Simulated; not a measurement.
## Electronic structure of TaN in real space

Input file:

```
crystal:
  lattice:
    - [2.9726295061, -3.124e-07, 0.0017935839]
    - [-1.4863150236, 2.5743731369, 0.0]
    - [1.4879139832, 0.8590475387, 2.6801719065]
  atoms:
    - { symbol: Ta, position: [0.0, 0.0, 0.0] }
    - { symbol: "N", position: [0.0, 0.5, 0.5] }
basis:
  ecutwfc: 420
kpoints:
  mp_grid: { grid: [12, 12, 13] }
hamiltonian:
  xc: pbesol
scf:
  occupations: { method: gaussian, width: 0.1 }
output:
  forces: true
  stress: true
  eigenvalues: true
  write_density: true
  write_potential: true
  elf: true
  volumetric_format: npy
```

Launched as:

```sh
dft run input.yaml --threads 2 --pin off --max-ram 5120MiB --backend cpu --events-out ev --progress --plain --runs-dir out
```

Below, planes, directions and counts refer to the conventional cell (a = 2.97 Å, b = 2.97 Å, c = 8.04 Å, α = 90.00°, β = 89.93°, γ = 120.00°).

Space group R-3m (the run itself found C2/m); changed on purpose from its base cell (band edges of the strained film's bulk); computed pressure about 9 GPa in this cell.

Theory: DFT PBEsol, scalar-relativistic, plane waves, PAW.

Core electrons are frozen (PAW), and the valence fields are smoothed inside the atomic spheres.

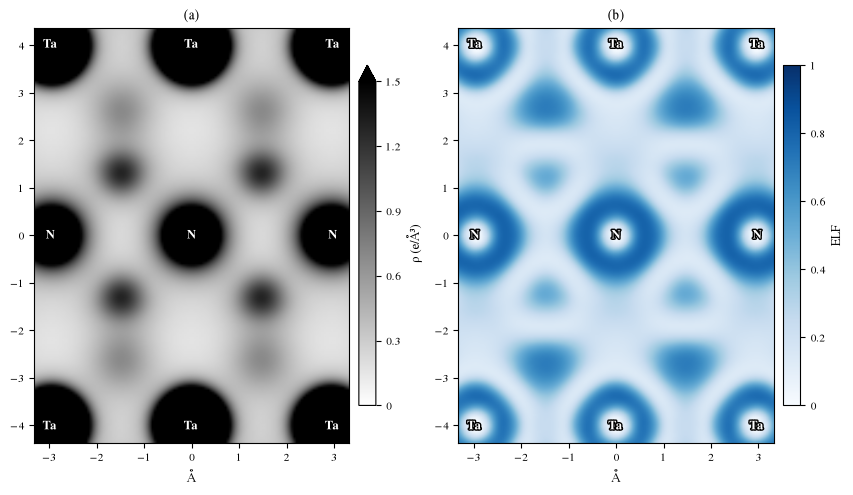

Figure 1. (a) valence electron density; (b) ELF on the (010) plane of the conventional cell.

**What does the map show?**

The plane passes through Ta and N nuclei. Atoms just off the plane (Ta, 0.9 Å away and N, 0.9 Å away) can leave unmarked features too. Ta–Ta (2.97 Å): ρ at the midpoint is about 0.28 e/Å³; the ELF is about 0.25 at the midpoint; no shared electron pair shows on this line. Between the atoms the lowest density in this plane is 0.17 e/Å³. The features right at Ta lie inside the PAW spheres, where the map follows smoothed inner orbitals and isn't to be read closely.

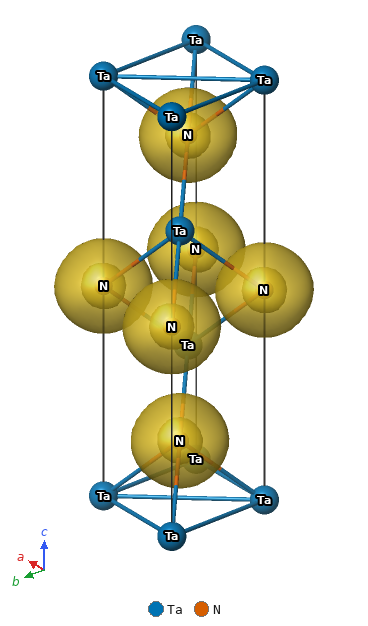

Figure 2. Isosurface of the ELF at 0.65 (yellow), seen at an oblique angle. Core shells and regions of very low density are left out. Sticks mark near contacts.

**Where are the electrons localised?**

The ELF exceeds this value in three regions wrapped around N (the valence shell of each), counted in one cell of 6 atoms. Regions shared between cells count once.


Ta–N (2.18 Å): the ELF peaks at about 0.80 in the valence shell of N, 0.6 Å from its nucleus, and is about 0.15 at the midpoint; no localised pair shows between them.

**Metal or insulator at this level of theory?**

It has no gap at the Fermi level in this calculation; for some compounds with open d or f shells that is a failure of the functional, or of the magnetic order tried, and not a property.

The PBEsol single point behind this (2 atoms in its input) needed 2.2 s of wall time on 2 threads of AMD EPYC 9R45 (Zen 5), with a peak memory of 0.48 GiB. The host was shared with other jobs. The program was a development build.
